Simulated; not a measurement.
The compound is CaZn₂P₂ (space group P-3m1, No. 164), taken as coordinates from a relaxation with the program, DFT PBE, scalar-relativistic, plane waves, PAW.

```cif
data_structure
_symmetry_space_group_name_H-M 'P-3m1'
_symmetry_Int_Tables_number 164
_cell_length_a 4.0416
_cell_length_b 4.0416
_cell_length_c 6.8373
_cell_angle_alpha 90.000
_cell_angle_beta 90.000
_cell_angle_gamma 120.000
_cell_volume 96.72
loop_
_atom_site_label
_atom_site_type_symbol
_atom_site_symmetry_multiplicity
_atom_site_Wyckoff_symbol
_atom_site_fract_x
_atom_site_fract_y
_atom_site_fract_z
_atom_site_occupancy
Ca1 Ca 1 a 0.00000 0.00000 0.00000 1
Zn1 Zn 2 d 0.33333 0.66667 0.63378 1
P1 P 2 d 0.33333 0.66667 0.26193 1
```

Bonds are taken as Ca–P below 3.3 Å and P–Zn below 2.9 Å. Atoms with one bond or none are removed and atoms with two bonds are replaced by edges, until no such atom is left.

Derive the underlying net.

The result is a trinodal (4,6,7)-connected, three-periodic net: Zn is a 4-connected node; Ca is a 6-connected node; P is a 7-connected node, in the ratio 2:1:2. It is a single net, without interpenetration.

```
node  links  point symbol  coordination sequence
  Zn      4            4⁶          4 18 31 83 79
  Ca      6        4¹²·6³          6 24 30 74 84
   P      7        4¹²·6⁹         7 15 46 53 121
```

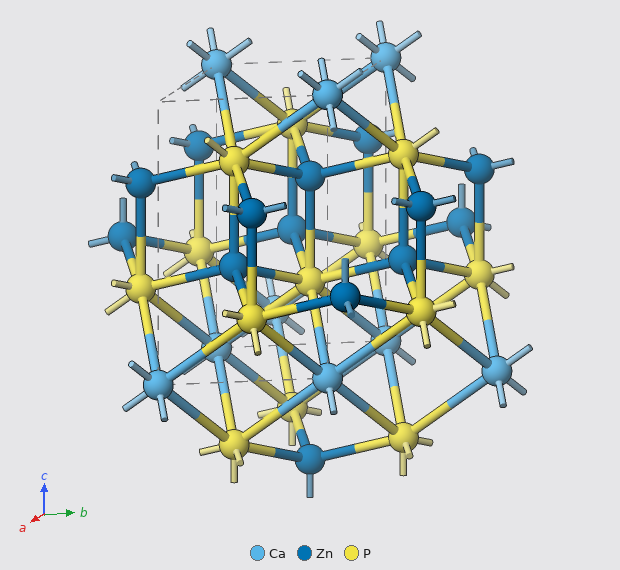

Nodes are coloured by topological kind. Edges to nodes outside the piece are drawn as stubs.

A run of the PBE cell relaxation behind this (5 atoms in its input) took 2.3 min (wall time) on one thread of Intel Xeon at 2.5 GHz (Skylake/Cascade Lake), with a peak memory of 0.5 GiB. The command was `dft run input.yaml --threads 1 --pin off --max-ram 2560MiB --backend cpu --events-out ev --progress --plain --runs-dir out`. The host was shared, and the program was a development build.
